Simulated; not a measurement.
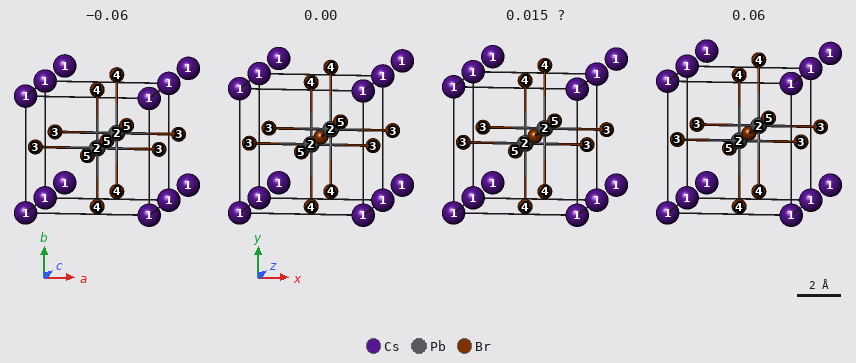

A scan of solid CsPbBr₃ (Pm-3m): the cell is strained along y alone, with the atoms kept at their fractional coordinates. x, y and z are the Cartesian axes of the input. A ball-and-stick model of the cell of the calculation, repeated 1 × 1 × 2 with one cell outlined, seen along the c axis, with a slight tilt.

Computed with an electronic-structure code, DFT LDA, scalar-relativistic, plane waves, PAW. Set-up: plane-wave cutoff 420 eV; k-point mesh 6 × 6 × 6; occupations gaussian; smearing width 0.05 eV; no spin polarisation. Energies (free energies at the smearing named) are counted from the cell as listed in its source, which wasn't relaxed.

```csv
strain,energy change (meV/atom)
−0.060,11.3
−0.045,2.0
−0.030,−2.4
0.000,0.0
0.015,?
0.030,13.6
0.045,23.5
0.060,34.8
```

One row is withheld. What is its energy?

Answer. A straight line between the two neighbours gives 6.8 meV/atom. A cubic through the four nearest rows (−0.030, 0.000, 0.030, 0.045) gives, with Lagrange weights, (−0.0500)(−2.4) + (0.5000)(0.0) + (0.7500)(13.6) + (−0.2000)(23.5) = 5.6 meV/atom. The calculation gives 5.7 meV/atom, so the cubic is 0.1 meV/atom too low and the straight line 1.1 meV/atom too high, as the curve bends upwards here.

The whole profile:

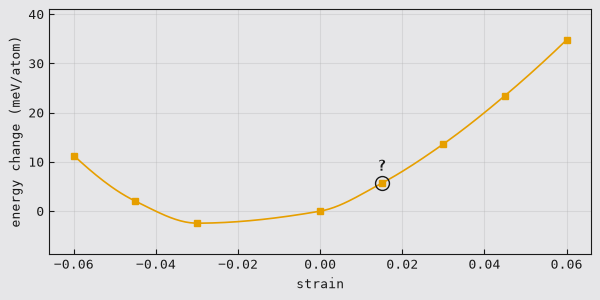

Run times: 8 of the runs behind this (LDA single point; inputs of 5 atoms) took 5.6 to 11 s of wall time each (median 11 s), on one thread (processor not recorded). The program was a development build.
